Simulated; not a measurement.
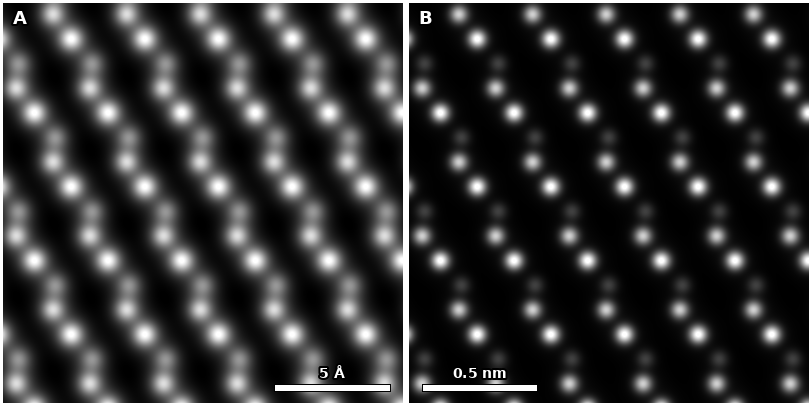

Two simulated images of the same area of ZrSeS (P3m1, No. 156) along [101], with a probe of 0.63 Å. One is incoherent Z contrast (Z^1.6 per atom), the other the projected potential of neutral atoms blurred by the probe (iDPC-like, thin sample). Brightness is counted from the darkest point of the image. Model: coordinates from a relaxation at fixed volume with the program, DFT r2SCAN, scalar-relativistic, plane waves, PAW.

Which panel is which, and how can one tell?

Answer. B is the Z-contrast image and A the potential image. The columns of 1 S per repeat reach about 24 % of the brightest peak (1 Zr) in B but about 58 % in A, mainly since the potential grows much more slowly with atomic number.

Run time: the r2SCAN fixed-volume relaxation behind this (3 atoms in its input) took 2.2 min of wall time on one thread (processor not recorded). The program was a development build.
